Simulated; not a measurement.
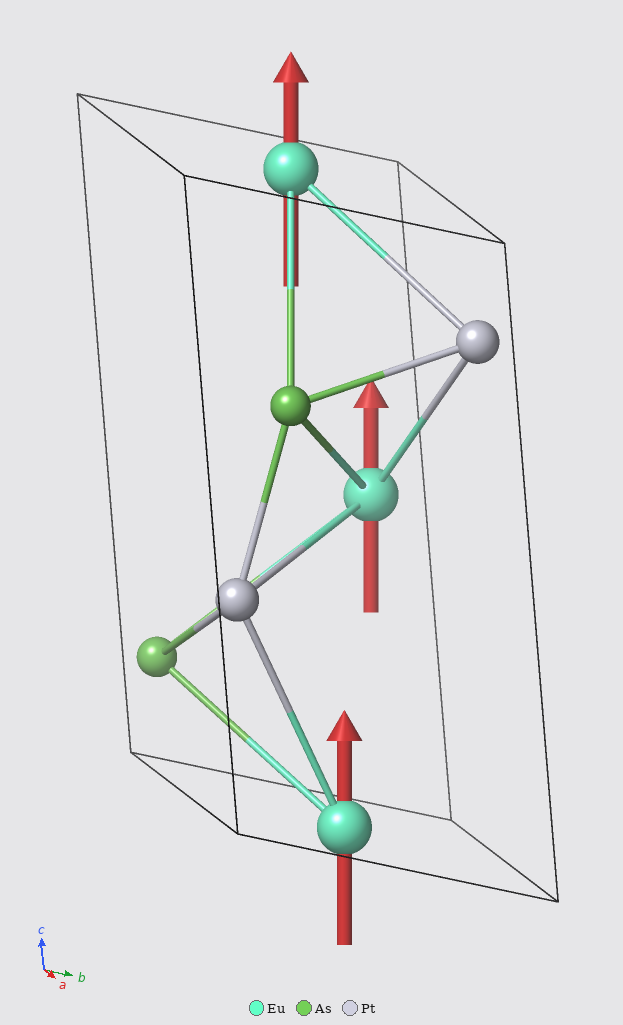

Ball-and-stick representation of a periodic structure, projected slightly off an axis. Atoms at the boundary of the cell (the run's own, in a reduced setting) (the box) are drawn once for each face, edge or corner they touch. Arrows are the site magnetic moments above 0.25 μB (those induced on non-metal atoms are left out); longer means larger, and red and blue are up and down (without spin-orbit coupling the axis itself is arbitrary).

This is the state reached for EuAsPt. Electronic-structure method: DFT PBE, scalar-relativistic, plane waves, PAW. Parameters: E_cut = 420 eV, k-points about 0.20 Å⁻¹ apart, Gaussian smearing of 0.05 eV, collinear spins.

> What do the arrows say about the order?

Ferromagnetic (within this cell). Site moments: 2 Eu +6.7 μB. The net spin moment of the whole cell is 13.5 μB.

The cell started as a structure listed in the Materials Project. It was relaxed at fixed volume with DFT PBE, scalar-relativistic, plane waves, PAW.

At this level of theory the run's own cell isn't at rest (stretched, at -5 GPa), so its distances can differ from those at equilibrium, the more so the softer the solid, and its magnetic state may change on relaxation.

The PBE fixed-volume relaxation behind this (6 atoms in its input) took 77 s of wall time on 4 threads of AMD EPYC 9R45 (Zen 5), with a peak memory of 1.7 GiB. Launch command: `dft run input.yaml --threads 4 --pin off --max-ram 7168MiB --backend cpu --events-out ev --progress --plain --runs-dir out`. The host was shared, so the time is rough. The program was a development build.
